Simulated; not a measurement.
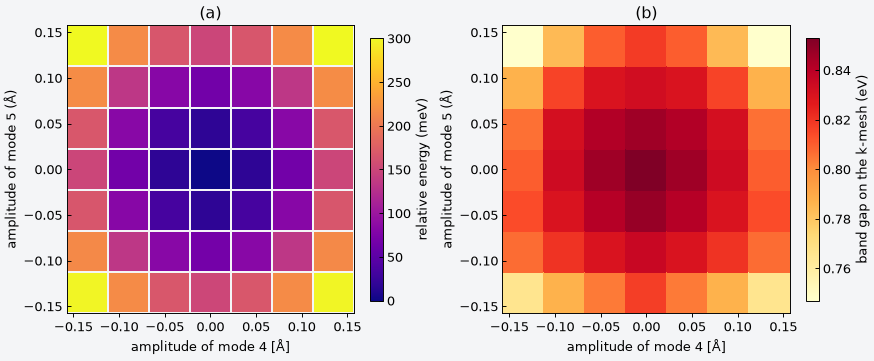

MoSe2 (R3m, No. 160; 3 atoms in the cell). The energy is mapped over two normal modes frozen in (zone-centre modes of the 3-atom cell of this scan). First axis: amplitude of mode 4 (169 cm⁻¹), largest displacement. Second axis: amplitude of mode 5 (169 cm⁻¹), largest displacement. Nothing is relaxed (the cell and all other modes fixed). The grid has 7 × 7 points; 28 points were computed and 21 follow by symmetry. Points are written as (first, second). Energies are in meV per cell, from the lowest grid point. Method: DFT PBE+D3(BJ), scalar-relativistic, plane waves, PAW. Settings: cutoff 420 eV, k-mesh 9×9×9, gaussian smearing 0.05 eV, no spin polarisation.

Panel (a) is the energy and panel (b) the computed band gap on the k-mesh on the same grid.

The picture shows one coloured cell a grid point.

How does the band gap on the k-mesh vary over the map, and what is it at the lowest grid point?

It runs from 0.75 eV at (−0.135 Å, 0.135 Å) to 0.85 eV at (0.000 Å, 0.000 Å). At the lowest grid point, (0.000 Å, 0.000 Å), it is 0.85 eV.

```
second ↓, first →  −0.135  −0.090  −0.045  0.000  0.045  0.090  0.135
            0.135    0.75    0.78    0.81   0.82   0.81   0.78   0.75
            0.090    0.79    0.82    0.83   0.83   0.83   0.82   0.79
            0.045    0.81    0.83    0.84   0.85   0.84   0.83   0.81
            0.000    0.81    0.83    0.85   0.85   0.85   0.83   0.81
           −0.045    0.81    0.83    0.84   0.85   0.84   0.83   0.81
           −0.090    0.81    0.82    0.83   0.84   0.83   0.82   0.81
           −0.135    0.77    0.79    0.80   0.82   0.80   0.79   0.77
```

PAW datasets: the set soft_1.

Time and hardware: the run behind this (3 atoms in its input) needed 7.2 min on one thread of AMD EPYC 9R45 (Zen 5). Command: `dft run input.yaml --threads 1 --pin off --max-ram 2048MiB --backend cpu --events-out ev --progress --plain --runs-dir out`. The host was shared, and the program was a development build.
